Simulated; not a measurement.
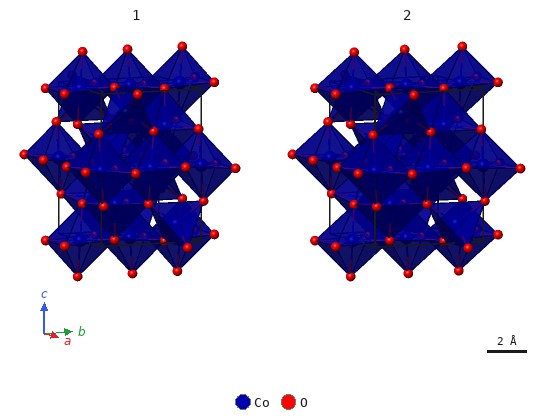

Two geometries of a crystal of Co3O4 (set up in Imma) (coarse preliminary run), drawn at one scale. One is the start of a relaxation, the other its converged end. A polyhedral model of the conventional cell (2 times the calculation's cell), seen slightly off an axis. Lengths and directions refer to the drawn axes.

Method: DFT PBEsol, scalar-relativistic, plane waves, PAW. Settings: plane-wave cutoff 420 eV; k-point mesh 6 × 6 × 6; occupations gaussian; smearing width 0.1 eV; collinear spin; cell and atoms relaxed; force threshold 0.05 eV/Å; at most 80 steps.

Which geometry has the lower energy?

Answer. Structure 1 is the relaxed one. The largest moves relative to the cell, 0.048 Å, are those of O atoms. Largest moves by element: O 0.048 Å, Co 0.041 Å. The volume changes by −13.3 %, with a 6.001 → 5.645 Å (−5.9 %), b 6.117 → 5.646 Å (−7.7 %), c 7.995 → 7.984 Å (−0.1 %). Some distances before and after: Co–O 2.073 → 1.902 Å, Co–O 1.974 → 1.900 Å, Co–O 1.884 → 1.902 Å, Co–O 1.914 → 1.902 Å. Bond angles that change, for instance: O–Co–O 113.3° → 109.5°, Co–O–Co 92.7° → 95.8°, O–Co–O 86.9° → 83.9°. The space group (tolerance 0.01 Å) goes from Imma (No. 74) to Fd-3m (No. 227). The energy falls by 165 meV per atom in 4 accepted moves (6 points after the start). Largest force component: 1.1 eV/Å at the start, 0.0074 eV/Å at the end. Pressure: −24.13 GPa at the start and 0.00 GPa at the end. The SCF was repeated twice at an unchanged geometry on a basis and grid sized afresh for the cell, which shifted the energy by 3.5 meV per atom at most. The run may lie on a higher electronic state than the lowest, so the end point isn't shown to be the ground-state structure. The run took 5.8 min on 4 threads of Intel(R) Xeon(R) Platinum 8259CL CPU @ 2.50GHz (Skylake/Cascade Lake), on a shared host, peak memory 1.4 GiB.
